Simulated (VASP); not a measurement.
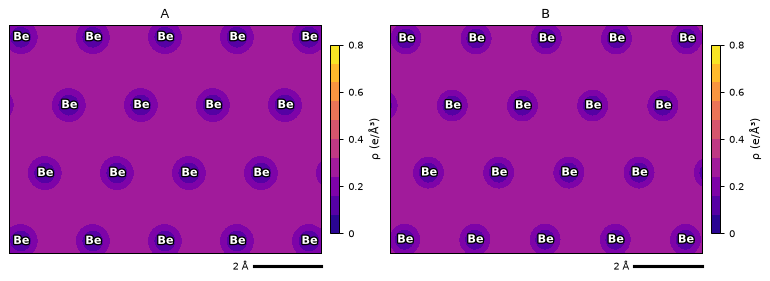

Be. The valence electron density of two cells that differ in size and shape, on the (011̄) plane of each (indices in the axes of the calculation cell), at one length scale and on one colour scale: A has 7.6 Å³ an atom and B 7.2.

Method: VASP 6.6.1, Kohn-Sham DFT of a periodic cell, PBEsol, VASP PAW PBE potentials, recommended.

In a PAW calculation such maps are meaningful between the atoms, not at the nuclei.

The larger cell:

```xyz
1
Lattice="-1.2407 1.2407 1.2407 1.2407 -1.2407 1.2407 1.2407 1.2407 -1.2407" Properties=species:S:1:pos:R:3 pbc="T T T"
Be    0.0000    0.0000    0.0000
```

The smaller cell: a = 2.093 Å, b = 2.122 Å, c = 2.093 Å, α = 109.54°, β = 109.05°, γ = 109.26°.

### What changes from the larger cell to the smaller?

From the larger cell to the smaller, the shortest Be–Be contact goes from 2.15 to 2.09 Å, and the density at its midpoint from 0.28 to 0.3 e/Å³; the pressure goes from 2.2 to 11 GPa.

Of two timed runs behind this (PBEsol single point), the shorter needed 5.9 s of wall time and the longer 25 s, on one MPI rank of Intel Xeon Platinum 8375C (Ice Lake). Launch command: `mpirun -np 1 vasp_std > vasp.out`. The hosts were shared, so the times are rough.
